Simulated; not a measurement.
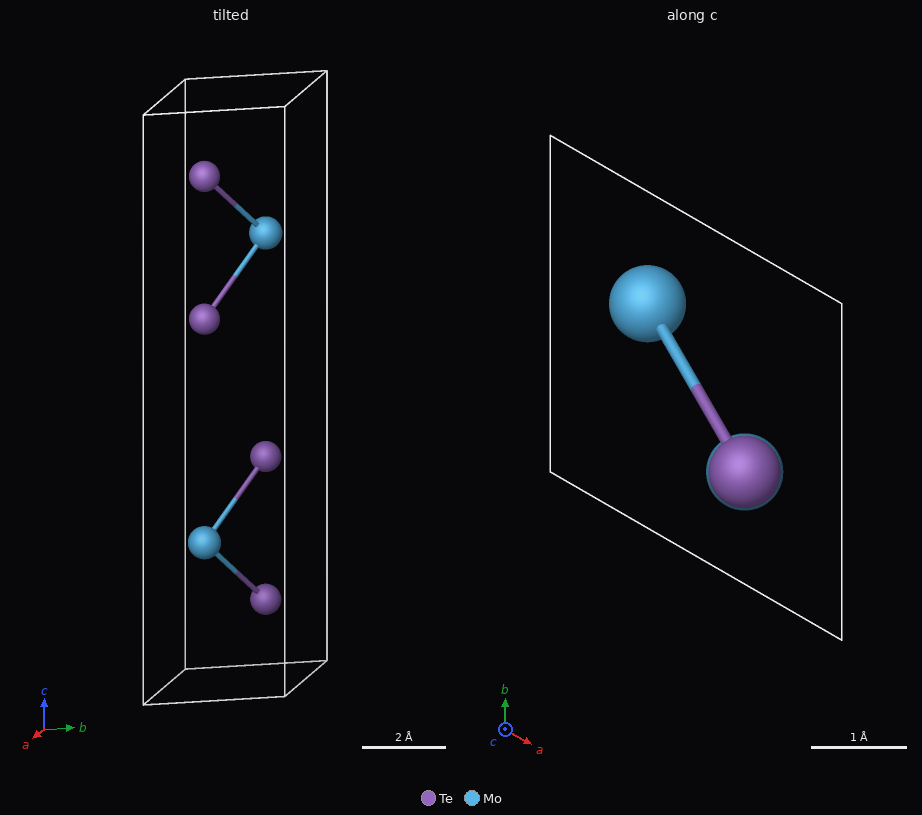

A ball-and-stick rendering, viewed slightly off an axis and along the c axis. Lines trace the edges of the conventional unit cell.

Te2Mo, 2H molybdenite (MoS₂) type, space group P6_3/mmc (No. 194), a = 3.542 Å, b = 3.542 Å, c = 14.875 Å, α = 90.00°, β = 90.00°, γ = 120.00°. The structure was taken from a structure listed in the Materials Project. The cell was then strained or its atoms displaced on purpose. The program was used for an electronic-structure calculation on it.

This one geometry was computed with an electronic-structure code (DFT, plane waves, PAW) at three levels of theory: r2SCAN, PBE and HSE06.

Q: Which level gives the highest pressure at this volume, and what does that say about its equilibrium volume?

A: Highest: PBE (1.2 GPa), which points to the largest equilibrium volume. Lowest, with the smallest volume: HSE06 (-2.1 GPa). Levels within 0.5 GPa of each other can't be told apart.

Q: How does the band gap change with the level of theory?

A: PBE: a gap of 0.93 eV, indirect; r2SCAN: a gap of 1.03 eV, indirect; HSE06: a gap of 1.33 eV, indirect.

Q: Collect the results in a table.

A:
| level | cutoff (eV) | k-mesh of the run's cell | gap (eV) | pressure (GPa) |
| --- | --- | --- | --- | --- |
| r2SCAN | 500 | 12×12×2 | 1.03 | 0.4 |
| PBE | 420 | 12×12×2 | 0.93 | 1.2 |
| HSE06 | 420 | 6×6×2 | 1.33 | -2.1 |

Gaps are taken on the k-mesh, the band path or extra points of each run.

Wall times with 6 atoms in the input: PBE single point, 6.3 s; r2SCAN single point, 12 s; HSE06 single point, 3.4 min. They ran on 4 threads of Intel Xeon at 2.7 GHz. Launch command: `dft run input.yaml --threads 4 --pin off --max-ram 4608MiB --backend cpu --events-out ev --progress --plain --runs-dir out`. Each time covers all that its run computed. The hosts were shared, so the times are rough. The program was a development build.
